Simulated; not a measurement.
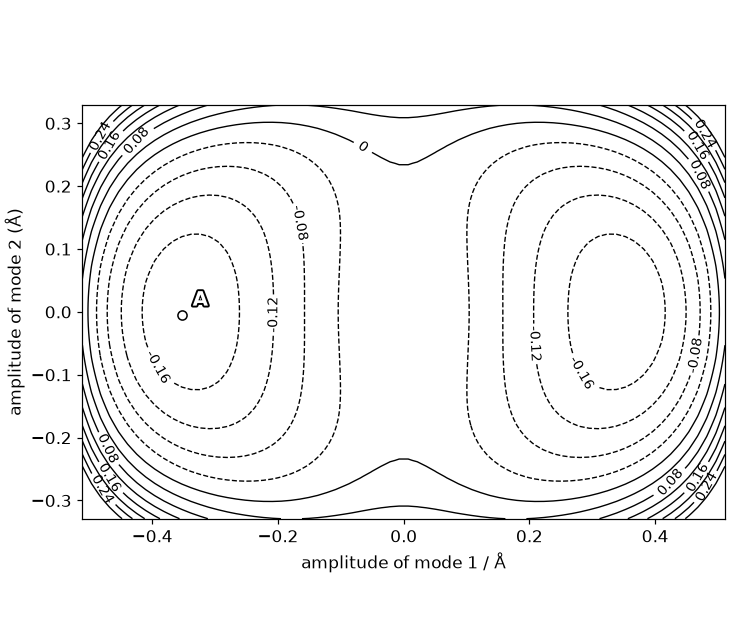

Ta₂O₅ (I4/mmm, No. 139; 7 atoms in the cell). The energy is mapped over two normal modes frozen in (zone-centre modes of the 7-atom cell of this scan). First axis: amplitude of mode 1 (178i cm⁻¹), largest displacement. Second axis: amplitude of mode 2 (72i cm⁻¹), largest displacement. Nothing is relaxed (the cell and all other modes fixed). Grid: 7 × 7 points; 16 points were computed and 33 follow by symmetry. Points are written as (first, second). All energies are given in eV per cell relative to the relaxed high-symmetry cell. Level of theory: DFT PBEsol, scalar-relativistic, plane waves, PAW. Settings: cutoff 520 eV, k-mesh 8×8×8, gaussian smearing 0.05 eV, no spin polarisation.

Drawn: contour lines labelled in eV (none above 0.28), the point A. Between grid points the surface is interpolated.

Q: What is the easiest way out of the well at A, and how high is the barrier?

A: The easiest path leads from the well at (−0.34 Å, 0.00 Å) to a well of about the same depth at (0.34 Å, 0.00 Å). Its highest point lies about 0.18 eV above the bottom of the first well on the interpolated surface, at about (0.00 Å, −0.16 Å). This is the barrier on the constrained surface; relaxing the other coordinates would change it.

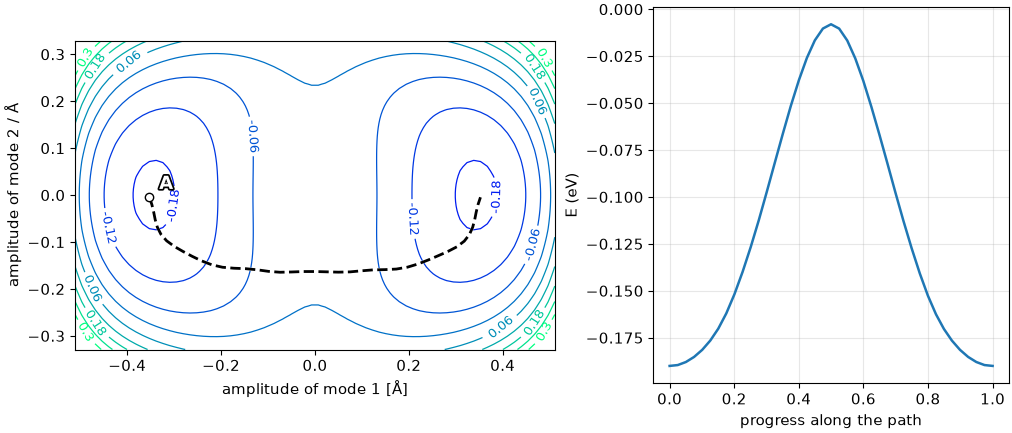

The picture shows contour lines labelled in eV (none above 0.3), a line along the lowest path, the energy along the path at the right. Between grid points the surface is interpolated.

PAW datasets: the set soft_1.

Time and hardware: the run behind this (7 atoms in its input) took 12 min (wall time) on 2 threads of Arm Neoverse N1. Launch command: `dft run input.yaml --threads 2 --pin off --max-ram 4096MiB --backend cpu --events-out ev --progress --plain --runs-dir out`. The host was shared with other jobs. The program was a development build.
